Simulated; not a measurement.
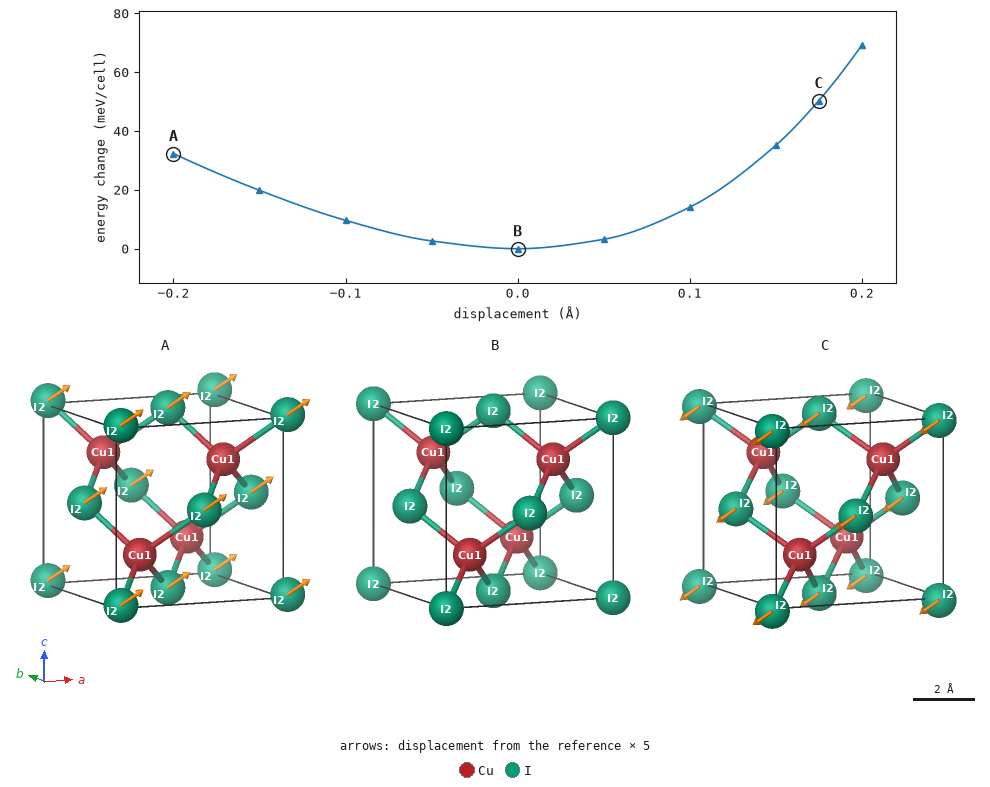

Energy scan for a crystal of CuI (F-43m), in which the whole I sublattice is shifted rigidly, towards the nearest copy of atom 1 (Cu) at 2.625 Å, all else fixed. The lettered frames are marked on the plot. Style: ball-and-stick. Shown: the conventional cell (4 times the calculation's cell), slightly off an axis. Orange arrows: displacements from the reference. Lengths and directions refer to the drawn axes.

These are results of DFT r2SCAN, scalar-relativistic, plane waves, PAW, not measurements. (plane-wave cutoff 500 eV; k-point mesh 8 × 8 × 8; occupations gaussian; smearing width 0.05 eV; no spin polarisation). Energies (free energies at the smearing named) are counted from the cell as listed in its source, which wasn't relaxed.

**What does the scan show?**

Of the computed points the lowest is at the displacement 0.00 Å, 0.0 meV/cell. The end points stand at 32.4 meV/cell (−0.20 Å) and 69.2 meV/cell (0.20 Å). A fit over the points gives a curvature at zero of about 2.4 eV/Å² per cell. The well is lopsided: at ±0.200 Å the energy is 2.1 times higher on the positive side. At the highest point the shortest interatomic distance is 2.42 Å, against 2.62 Å in the reference. The distortion takes the space group from F-43m to R3m.

Time and hardware: 10 of the runs behind this (r2SCAN single point; inputs of 2 atoms) took 9.2 to 18 s of wall time each (median 12 s), on one thread of virtual AMD Turin (Zen 5). Launch command: `dft run input.yaml --threads 1 --pin off --max-ram 2560MiB --backend cpu --events-out ev --progress --plain --runs-dir out`. The hosts were shared, and the program was a development build.
